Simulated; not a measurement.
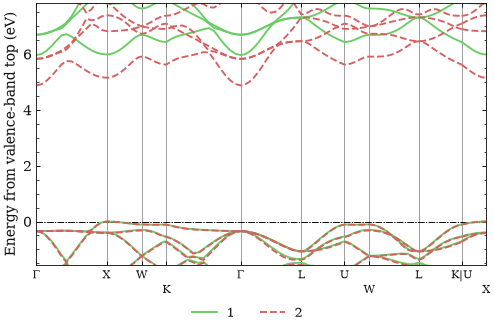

Band structures of fluorite-type SrCl2, space group Fm-3m (No. 225), 3 atoms in the primitive cell (cubic a = 6.977 Å), by two methods on the same cell. Each is counted from its own valence-band top.

**Which curve is which? The methods: r2SCAN, LDA.**

1 is r2SCAN; 2 is LDA. r2SCAN gives a gap of 5.97 eV along the path and LDA gives a gap of 4.88 eV along the path.

Settings. r2SCAN: built-in PAW, no spin polarisation, no spin-orbit coupling, 7×7×7 k mesh, 500 eV cutoff, Fermi-Dirac smearing of 0.05 eV. LDA: built-in PAW, no spin polarisation, no spin-orbit coupling, 7×7×7 k mesh, 420 eV cutoff, Fermi-Dirac smearing of 0.05 eV.

The PAW data sets were made with another functional. LDA, GGA and most meta-GGA functionals understate gaps.

Run times: of two timed runs behind this (inputs of 3 atoms), the shorter needed 7.6 s of wall time and the longer 9 s, on 1 to 2 threads of Arm Neoverse V2 or Intel Xeon at 2.3 GHz. The hosts were shared with other jobs. The program was a development build.
